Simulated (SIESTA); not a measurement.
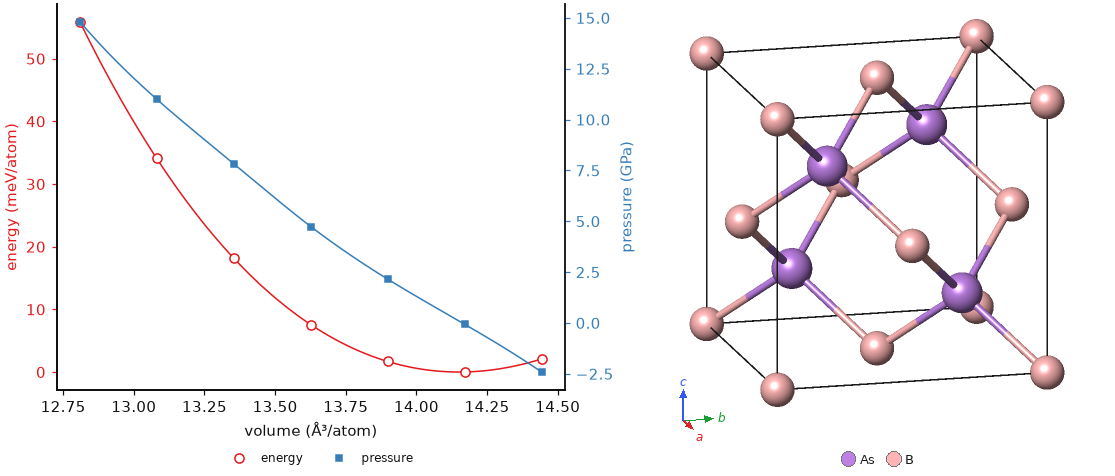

The plot gives the computed energy and pressure against volume for BAs, space group F-43m (No. 216). The conventional cell is drawn beside the plot.

The given structure:
```
As B
1.0
     0.00000    2.38850    2.38850
     2.38850    0.00000    2.38850
     2.38850    2.38850    0.00000
As B
1 1
Direct
  0.75000 0.75000 0.75000
  0.00000 0.00000 0.00000
```

Method: DFT in numerical atomic orbitals with pseudopotentials, no spin polarisation; energies at scaled volumes of the given cell, shape and fractions fixed, counted from the fit's minimum, third-order Birch-Murnaghan fit (SIESTA 5.4.2). Level: PBE.

```json
{"setting": "k mesh", "value": "10×10×10"}
{"setting": "occupations", "value": "Fermi–Dirac"}
{"setting": "smearing width", "value": "0.05 eV"}
{"setting": "potentials", "value": "PseudoDojo 0.4 standard, converted to PSML, two zetas on semicore shells"}
{"setting": "program settings", "value": "basis DZP, mesh cutoff 500 Ry"}
```

> Give the fitted equation-of-state parameters.

A third-order Birch–Murnaghan fit gives V0 = 14.15 Å³/atom, B0 = 115 GPa and B′ = 5.0.

> What does the pressure do across the range?

It falls from 14.82 GPa at volume 12.81 Å³/atom to −2.42 GPa at 14.44 Å³/atom, and changes sign near 14.16 Å³/atom.

Keep in mind: mulliken charges mean little with such far-reaching orbitals.

Run time: a run of the PBE equation of state behind this (2 atoms in its input) took 4.8 min on one thread of Intel Xeon Platinum 8488C (Sapphire Rapids). The host was shared with other jobs, which can slow a run.
